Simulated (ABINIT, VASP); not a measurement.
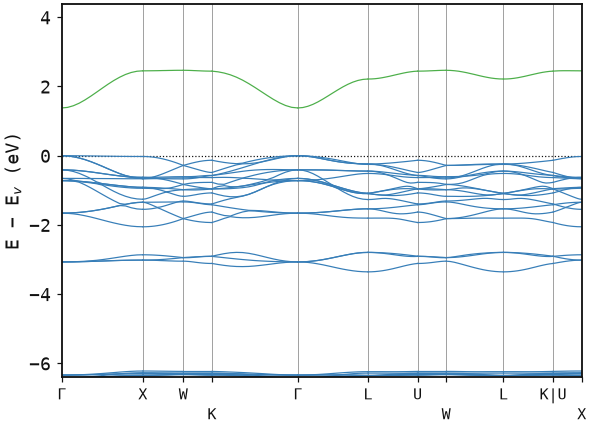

Band structure. Energies are counted from the top of the valence band.

**Which system does the plot belong to?**
A. Re, space group P6_3/mmc, 4 atoms in the cell (a = 2.766 Å, c = 8.939 Å (hexagonal axes)); revPBE
B. Cs2SnBr6, space group Fm-3m, 9 atoms in the primitive cell (cubic a = 10.986 Å); PBEsol
C. rocksalt RbBr, space group Fm-3m, 2 atoms in the primitive cell (cubic a = 6.854 Å); LDA

B. The material is gapped. The gap along this path is 1.38 eV and direct: both edges lie at Γ. At X the top valence band lies only 0.02 eV lower. Three bands meet at the valence-band top at Γ: it is triply degenerate (spin aside). The top valence band spans 0.3 eV and the lowest conduction band 1.1 eV; the flat valence band points to heavy, poorly mobile holes. A face-centred cubic lattice: the path Γ–X–W–K–Γ–L–U–W–L–K|U–X runs through the special points of its Brillouin zone.

Level of theory: PBEsol, VASP PAW PBE potentials, release 64 (Cs_sv, Sn_d, Br), no spin polarisation, no spin-orbit coupling, 4×4×4 k mesh, 520 eV cutoff, Gaussian smearing of 0.02 eV; code VASP.

The PAW data sets were made with another functional. Spin-orbit coupling is left out, which matters for Sn and Br. LDA, GGA and most meta-GGA functionals understate gaps. The cell was derived from a database entry in an earlier step, so it needn't be the measured one.

Wall times: revPBE band structure in ABINIT (4 atoms), 5 min on one thread of Arm Neoverse V1. The hosts were shared with other jobs.
